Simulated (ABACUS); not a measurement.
Geometry relaxation, with input and output: Na (part 2 of 2)

The same run, continued: Na (1 atom in the cell); Kohn-Sham DFT of a periodic cell, BLYP, SSSP 1.3 efficiency PBE, no spin polarisation (ABACUS 3.10.1); cutoff 748.31 eV, 7×7×7 k-mesh, fermi-dirac of 0.05 eV. The structure derives from an entry of the Crystallography Open Database.

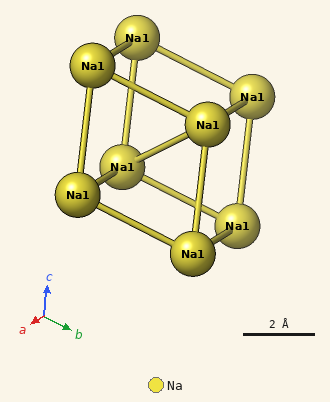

*The geometry at step 1 of the log (ball-and-stick view of the cell of the calculation, seen slightly off an axis; atoms are numbered from 1 in the order of the input).*

### Log, continued
```
----------------------------------------------------------
 E_KohnSham     -95.3207402448       -1296.9052049076
 E_KS(sigma->0) -95.3205627693       -1296.9027902285
 E_Harris       -95.3203997199       -1296.9005718276
 E_band         -17.7694354365       -241.7655721801
 E_one_elec     -88.6645287608       -1206.3428016319
 E_Hartree      44.6993133908        608.1653588021
 E_xc           -14.2784165069       -194.2678229114
 E_Ewald        -37.0767534167       -504.4551098083
 E_entropy(-TS) -0.0003549512        -0.0048293582
 E_descf        0.0000000000         0.0000000000
 E_exx          0.0000000000         0.0000000000
 E_Fermi        0.1423403076         1.9366392390
----------------------------------------------------------

 charge density convergence is achieved
 final etot is -1296.9052049 eV
 EFERMI = 1.936639239 eV

 STATE ENERGY(eV) AND OCCUPATIONS    NSPIN == 1
 1/5 kpoint (Cartesian) = 0.0000 0.0000 0.0000 (1745 pws)
       1       -51.3445     0.00583090
       2       -23.2819     0.00583090
       3       -23.2819     0.00583090
       4       -23.2819     0.00583090
       5       -1.29177     0.00583090
       6        13.6287        0.00000
       7        13.6287        0.00000
       8        13.6287        0.00000
       9        14.7357        0.00000

 2/5 kpoint (Cartesian) = 0.033955 -0.033955 0.0000 (1739 pws)
       1       -51.3441      0.0699708
       2       -23.2885      0.0699708
       3       -23.2841      0.0699708
       4       -23.2819      0.0699708
       5      -0.933563      0.0699708
       6        10.6420    1.70141e-77
       7        12.2957        0.00000
       8        12.5823        0.00000
       9        13.1654        0.00000

 3/5 kpoint (Cartesian) = 0.067911 -0.067911 0.0000 (1729 pws)
       1       -51.3433      0.0699708
       2       -23.3031      0.0699708
       3       -23.2891      0.0699708
       4       -23.2818      0.0699708
       5       0.127336      0.0699708
       6        7.16858    2.51692e-47
       7        10.9824    1.88295e-80
       8        11.5455    2.41727e-85
       9        11.9416        0.00000

 4/5 kpoint (Cartesian) = 0.10187 -0.10187 0.0000 (1736 pws)
       1       -51.3426      0.0699708
       2       -23.3148      0.0699708
       3       -23.2931      0.0699708
       4       -23.2818      0.0699708
       5        1.85182      0.0591303
       6        4.23188    8.10436e-22
       7        10.3071    1.38110e-74
       8        11.0182    9.19645e-81
       9        11.3316    1.74213e-83

 5/5 kpoint (Cartesian) = 0.033955 0.033955 -0.067911 (1721 pws)
       1       -51.3435       0.139942
       2       -23.2985       0.139942
       3       -23.2867       0.139942
       4       -23.2834       0.139942
       5      -0.224090       0.139942
       6        8.82398    2.10515e-61
       7        9.37542    3.41614e-66
       8        11.4825    1.70343e-84
       9        13.3891        0.00000

------------------------------------------------------------------------------------------
 TOTAL-FORCE (eV/Angstrom)
------------------------------------------------------------------------------------------
                       Na1         0.0000000000         0.0000000000         0.0000000000
------------------------------------------------------------------------------------------

----------------------------------------------------------------
 TOTAL-STRESS (KBAR)
----------------------------------------------------------------
         0.2342076058         0.0000000000        -0.0000000000
        -0.0000000000         0.2342076058         0.0000000000
         0.0000000000         0.0000000000         0.2342076058
----------------------------------------------------------------
 TOTAL-PRESSURE: 0.234208 KBAR

 --------------------------------------------
 !FINAL_ETOT_IS -1296.9052049076335607 eV
 --------------------------------------------
```

### File opt.log
```
      Step          Energy          fmax
BFGS:    0    -1296.902909        0.079538
BFGS:    1    -1296.903189        0.074409
BFGS:    2    -1296.905205        0.005443
```

### Standard output
```
ABACUS v3.10.1

               Atomic-orbital Based Ab-initio Computation at UStc

 dft_functional readin is: GGA_X_B88+GGA_C_LYP
 dft_functional in pseudopot file is: PBE
 Please make sure this is what you need

%%%%%%%%%%%%%%%%%%%%%%%%%%%%%%%%%%%%%%%%%%%%%%%%%%%%%%%%%%%%%%%%%%%%%%%%%%%%%%%%%%%%%%%%%%%%%%%%%%%%%%%%%
 Warning: the number of valence electrons in pseudopotential > 1 for Na: [Ne] 3s1
 Pseudopotentials with additional electrons can yield (more) accurate outcomes, but may be less efficient.
 If you're confident that your chosen pseudopotential is appropriate, you can safely ignore this warning.
%%%%%%%%%%%%%%%%%%%%%%%%%%%%%%%%%%%%%%%%%%%%%%%%%%%%%%%%%%%%%%%%%%%%%%%%%%%%%%%%%%%%%%%%%%%%%%%%%%%%%%%%%

 UNIFORM GRID DIM        : 36 * 36 * 36
 UNIFORM GRID DIM(BIG)   : 45 * 45 * 45
 UNIFORM GRID DIM(DENSE) : 45 * 45 * 45
func,idGGA_X_B88 106
func,idGGA_C_LYP 131
 ---------------------------------------------------------
 Self-consistent calculations for electrons
 ---------------------------------------------------------
 SPIN    KPOINTS         PROCESSORS  THREADS
 1       20              4           4
 ---------------------------------------------------------
 Use plane wave basis
 ---------------------------------------------------------
 ELEMENT NATOM       XC
 Na      1
 ---------------------------------------------------------
 Initial plane wave basis and FFT box
 ---------------------------------------------------------
 -------------------------------------------
 SELF-CONSISTENT :
 -------------------------------------------
 START CHARGE      : atomic
 ITER       ETOT/eV          EDIFF/eV         DRHO
 DA1     -1.29689417e+03   0.00000000e+00   7.6752e-04
 DA2     -1.29690411e+03  -9.93918307e-03   9.2014e-05
 DA3     -1.29690507e+03  -9.56725403e-04   1.6009e-05
 DA4     -1.29690519e+03  -1.22267860e-04   1.8667e-07
 DA5     -1.29690520e+03  -1.14079534e-05   2.0685e-08
 DA6     -1.29690520e+03  -7.54706475e-07   1.5408e-09
----------------------------------------------------------------
 TOTAL-STRESS (KBAR)
----------------------------------------------------------------
         0.2342076058         0.0000000000        -0.0000000000
        -0.0000000000         0.2342076058         0.0000000000
         0.0000000000         0.0000000000         0.2342076058
----------------------------------------------------------------
 TOTAL-PRESSURE: 0.234208 KBAR
```

### Trajectory as extended XYZ (Å, eV, eV/Å), 3 frames, from step=0 to step=2
```
1
Lattice="-2.1410 2.1410 2.1410 2.1410 -2.1410 2.1410 2.1410 2.1410 -2.1410" Properties=species:S:1:pos:R:3:forces:R:3 step=0 energy=-1296.90291 pressure_GPa=-0.32
Na    0.0000    0.0000    0.0000    0.0000   0.0000   0.0000
1
Lattice="-2.1386 2.1386 2.1386 2.1386 -2.1386 2.1386 2.1386 2.1386 -2.1386" Properties=species:S:1:pos:R:3:forces:R:3 step=1 energy=-1296.90319 pressure_GPa=-0.30
Na    0.0000    0.0000    0.0000    0.0000   0.0000   0.0000
1
Lattice="-2.1036 2.1036 2.1036 2.1036 -2.1036 2.1036 2.1036 2.1036 -2.1036" Properties=species:S:1:pos:R:3:forces:R:3 step=2 energy=-1296.90520 pressure_GPa=0.02
Na    0.0000    0.0000    0.0000    0.0000   0.0000   0.0000
```

This output came from the following input.

### The input
```python
"""Relaxation by an ASE optimiser with ABACUS as a small file-based calculator."""
import re
import subprocess
import spglib
from ase import Atoms
import numpy as np
from ase.calculators.calculator import Calculator, all_changes
from ase.filters import FrechetCellFilter
from ase.io import read
from ase.optimize import BFGS
from ase.stress import full_3x3_to_voigt_6_stress
from ase.units import Bohr, GPa

atoms = read("Na.cif")
cell, frac, numbers = spglib.standardize_cell((atoms.cell[:], atoms.get_scaled_positions(), atoms.numbers), to_primitive=True, symprec=1e-4)
atoms = Atoms(numbers=numbers, cell=cell, scaled_positions=frac, pbc=True)  # the primitive cell
atoms = atoms[(-atoms.numbers).argsort(kind="stable")]  # ABACUS lists atoms element by element
pseudo = {'Na': 'na_pbe_v1.5.uspp.F.UPF'}
orbital = {}
magmoms = None
kmesh = [7, 7, 7]
params = {
    'suffix': 'Na',
    'calculation': 'scf',
    'basis_type': 'pw',
    'pseudo_dir': './',
    'symmetry': 1,
    'dft_functional': 'GGA_X_B88+GGA_C_LYP',
    'ecutwfc': 55,
    'pseudo_rcut': 10,
    'nspin': 1,
    'nbands': 9,
    'ks_solver': 'dav',
    'smearing_method': 'fd',
    'smearing_sigma': 0.00367493,
    'scf_thr': 1e-08,
    'scf_nmax': 100,
    'mixing_type': 'broyden',
    'mixing_beta': 0.7,
    'cal_force': 1,
    'cal_stress': 1,
    'ecutrho': 440,
    'kpar': 4,
}


def write_input(atoms):
    symbols = atoms.get_chemical_symbols()
    elements = list(dict.fromkeys(symbols))
    lines = ["ATOMIC_SPECIES"] + [f"{e} {atoms.get_masses()[symbols.index(e)]:.4f} {pseudo[e]}" for e in elements]
    if orbital:
        lines += ["", "NUMERICAL_ORBITAL"] + [orbital[e] for e in elements]
    lines += ["", "LATTICE_CONSTANT", f"{1 / Bohr:.10f}", "", "LATTICE_VECTORS"]
    lines += [" ".join(f"{x:.10f}" for x in v) for v in atoms.cell]
    lines += ["", "ATOMIC_POSITIONS", "Direct"]
    for e in elements:
        lines += ["", e, "0.0", str(symbols.count(e))]
        for i, p in enumerate(atoms.get_scaled_positions(wrap=False)):
            if symbols[i] == e:
                mag = "" if magmoms is None else " mag " + " ".join(str(x) for x in (magmoms[i] if isinstance(magmoms[i], list) else [magmoms[i]]))
                lines.append(" ".join(f"{x:.10f}" for x in p) + " 1 1 1" + mag)
    open("STRU", "w").write("\n".join(lines) + "\n")
    open("KPT", "w").write("K_POINTS\n0\nGamma\n%d %d %d 0 0 0\n" % tuple(kmesh))
    open("INPUT", "w").write("INPUT_PARAMETERS\n" + "".join(f"{k:<20s}{v}\n" for k, v in params.items()))


class Abacus(Calculator):
    implemented_properties = ["energy", "free_energy", "forces", "stress"]

    def calculate(self, atoms=None, properties=("energy",), system_changes=all_changes):
        super().calculate(atoms, properties, system_changes)
        write_input(self.atoms)
        subprocess.run(['mpirun', '-np', '4', 'abacus'], check=True)
        log = open("OUT.Na/running_scf.log").read()
        if "charge density convergence is achieved" not in log:
            raise RuntimeError("SCF not converged")
        rows = lambda title, n: np.array([l.split()[-3:] for l in log.split(title)[-1].split("\n")[2:2 + n]], float)
        energy = float(re.findall(r"FINAL_ETOT_IS (\S+)", log)[-1])
        stress = -rows("TOTAL-STRESS", 3) / 10 * GPa  # ABACUS prints kbar, compression positive
        self.results = dict(energy=energy, free_energy=energy, forces=rows("TOTAL-FORCE", len(self.atoms)), stress=full_3x3_to_voigt_6_stress(stress))


atoms.calc = Abacus()
opt = BFGS(FrechetCellFilter(atoms), logfile="opt.log", trajectory="relax.traj")
print("optimiser converged:", opt.run(fmax=0.02, steps=60))
```

### File Na.cif
```
data_Na
_cell_length_a 4.28200000
_cell_length_b 4.28200000
_cell_length_c 4.28200000
_cell_angle_alpha 90.00000000
_cell_angle_beta 90.00000000
_cell_angle_gamma 90.00000000
_space_group_name_H-M_alt 'Im-3m'
_space_group_name_Hall '-I 4 2 3'
_space_group_IT_number 229
loop_
_space_group_symop_operation_xyz
'x,y,z'
'-x,-y,-z'
'-y,x,z'
'y,-x,-z'
'-x,-y,z'
'x,y,-z'
'y,-x,z'
'-y,x,-z'
'x,-y,-z'
'-x,y,z'
'-y,-x,-z'
'y,x,z'
'-x,y,-z'
'x,-y,z'
'y,x,-z'
'-y,-x,z'
'z,x,y'
'-z,-x,-y'
'z,-y,x'
'-z,y,-x'
'z,-x,-y'
'-z,x,y'
'z,y,-x'
'-z,-y,x'
'-z,x,-y'
'z,-x,y'
'-z,-y,-x'
'z,y,x'
'-z,-x,y'
'z,x,-y'
'-z,y,x'
'z,-y,-x'
'y,z,x'
'-y,-z,-x'
'x,z,-y'
'-x,-z,y'
'-y,z,-x'
'y,-z,x'
'-x,z,y'
'x,-z,-y'
'-y,-z,x'
'y,z,-x'
'-x,-z,-y'
'x,z,y'
'y,-z,-x'
'-y,z,x'
'x,-z,y'
'-x,z,-y'
'x+1/2,y+1/2,z+1/2'
'-x+1/2,-y+1/2,-z+1/2'
'-y+1/2,x+1/2,z+1/2'
'y+1/2,-x+1/2,-z+1/2'
'-x+1/2,-y+1/2,z+1/2'
'x+1/2,y+1/2,-z+1/2'
'y+1/2,-x+1/2,z+1/2'
'-y+1/2,x+1/2,-z+1/2'
'x+1/2,-y+1/2,-z+1/2'
'-x+1/2,y+1/2,z+1/2'
'-y+1/2,-x+1/2,-z+1/2'
'y+1/2,x+1/2,z+1/2'
'-x+1/2,y+1/2,-z+1/2'
'x+1/2,-y+1/2,z+1/2'
'y+1/2,x+1/2,-z+1/2'
'-y+1/2,-x+1/2,z+1/2'
'z+1/2,x+1/2,y+1/2'
'-z+1/2,-x+1/2,-y+1/2'
'z+1/2,-y+1/2,x+1/2'
'-z+1/2,y+1/2,-x+1/2'
'z+1/2,-x+1/2,-y+1/2'
'-z+1/2,x+1/2,y+1/2'
'z+1/2,y+1/2,-x+1/2'
'-z+1/2,-y+1/2,x+1/2'
'-z+1/2,x+1/2,-y+1/2'
'z+1/2,-x+1/2,y+1/2'
'-z+1/2,-y+1/2,-x+1/2'
'z+1/2,y+1/2,x+1/2'
'-z+1/2,-x+1/2,y+1/2'
'z+1/2,x+1/2,-y+1/2'
'-z+1/2,y+1/2,x+1/2'
'z+1/2,-y+1/2,-x+1/2'
'y+1/2,z+1/2,x+1/2'
'-y+1/2,-z+1/2,-x+1/2'
'x+1/2,z+1/2,-y+1/2'
'-x+1/2,-z+1/2,y+1/2'
'-y+1/2,z+1/2,-x+1/2'
'y+1/2,-z+1/2,x+1/2'
'-x+1/2,z+1/2,y+1/2'
'x+1/2,-z+1/2,-y+1/2'
'-y+1/2,-z+1/2,x+1/2'
'y+1/2,z+1/2,-x+1/2'
'-x+1/2,-z+1/2,-y+1/2'
'x+1/2,z+1/2,y+1/2'
'y+1/2,-z+1/2,-x+1/2'
'-y+1/2,z+1/2,x+1/2'
'x+1/2,-z+1/2,y+1/2'
'-x+1/2,z+1/2,-y+1/2'
loop_
_atom_site_label
_atom_site_type_symbol
_atom_site_symmetry_multiplicity
_atom_site_Wyckoff_symbol
_atom_site_fract_x
_atom_site_fract_y
_atom_site_fract_z
_atom_site_occupancy
Na1 Na 2 a 0.0000000000 0.0000000000 0.0000000000 1
```

### File INPUT
```
INPUT_PARAMETERS
suffix              Na
calculation         scf
basis_type          pw
pseudo_dir          ./
symmetry            1
dft_functional      GGA_X_B88+GGA_C_LYP
ecutwfc             55
pseudo_rcut         10
nspin               1
nbands              9
ks_solver           dav
smearing_method     fd
smearing_sigma      0.00367493
scf_thr             1e-08
scf_nmax            100
mixing_type         broyden
mixing_beta         0.7
cal_force           1
cal_stress          1
ecutrho             440
kpar                4
```

### File STRU
```
ATOMIC_SPECIES
Na 22.9898 na_pbe_v1.5.uspp.F.UPF

LATTICE_CONSTANT
1.8897261258

LATTICE_VECTORS
-2.1036058644 2.1036058644 2.1036058644
2.1036058644 -2.1036058644 2.1036058644
2.1036058644 2.1036058644 -2.1036058644

ATOMIC_POSITIONS
Direct

Na
0.0
1
-0.0000000000 0.0000000000 0.0000000000 1 1 1
```

### File KPT
```
K_POINTS
0
Gamma
7 7 7 0 0 0
```

Launched with:
```bash
OMP_NUM_THREADS=1 python run_abacus.py > log
```

### Summary

| quantity | value |
| --- | --- |
| outcome | converged |
| space group (tolerance 0.01 Å) | Im-3m (229) |
| electrons treated | 9 |
| free energy | −1296.9052 eV |
| Fermi energy | 1.937 eV |
| gap on the k-point mesh | none (metallic) |
| pressure | 0.02 GPa |
| final volume | 37.24 Å³ |
| largest force (length of the vector) at the end | under 0.001 eV/Å |
| final cell | a = 3.644 Å, b = 3.644 Å, c = 3.644 Å, α = 109.47°, β = 109.47°, γ = 109.47° |
| hardware | 4 threads of Intel Xeon (Emerald Rapids), 16 GiB of memory available, shared host |
